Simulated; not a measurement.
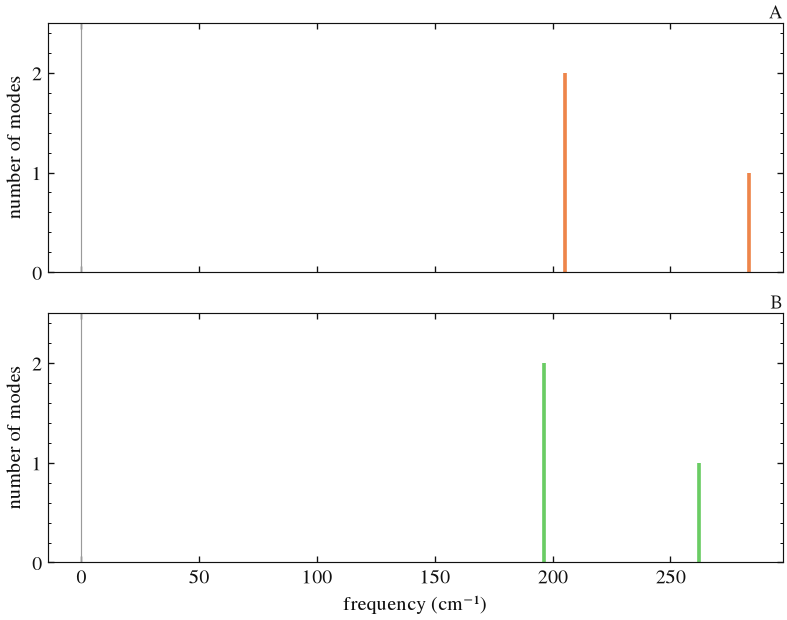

The figure compares two calculations of the zone-centre optical phonon frequencies (the three acoustic modes are left out). The first is for Ru, space group P6_3/mmc (No. 194).

Cell as given: a = 2.702 Å, b = 2.702 Å, c = 4.269 Å, α = 90.00°, β = 90.00°, γ = 120.00°; 2 atoms.

How it was computed, with an electronic-structure code: harmonic phonon frequencies at the zone centre with atoms at rest in the given cell, without the long-range term of polar modes, the three translations left out, imaginary frequencies are negative; plane waves with PAW datasets, Γ-centred k mesh. Level: PBE, no spin polarisation.

```csv
setting,value
wave cutoff,420 eV
k mesh,18×18×10
occupations,Fermi–Dirac
smearing width,0.15 eV
pressure,7 GPa
phonon method,linear response
```

In the second, the cell is compressed by 2.9 % in volume, to 13.10 Å³/atom, with shape and atoms relaxed (pressure 18 GPa against 7).

Which of A and B is the second calculation, and what did the change do?

Answer. A. The highest mode rises from 262.0 to 283.4 cm⁻¹ (+8.2 %) and the lowest optical mode rises from 196.5 to 205.4 cm⁻¹ (+4.5 %). The shift of the highest mode amounts to a Grüneisen parameter of 2.62.

For both, limits of the calculation: metal sensitive to the k mesh.

Time and hardware: two timed runs behind this (PBE phonon) took 28 s of wall time each, on one thread of AMD EPYC 9R45 (Zen 5). Launch command: `dft run input.yaml --threads 1 --pin off --max-ram 3072MiB --backend cpu --events-out ev --progress --plain --runs-dir out`. The hosts were shared with other jobs. The program was a development build.
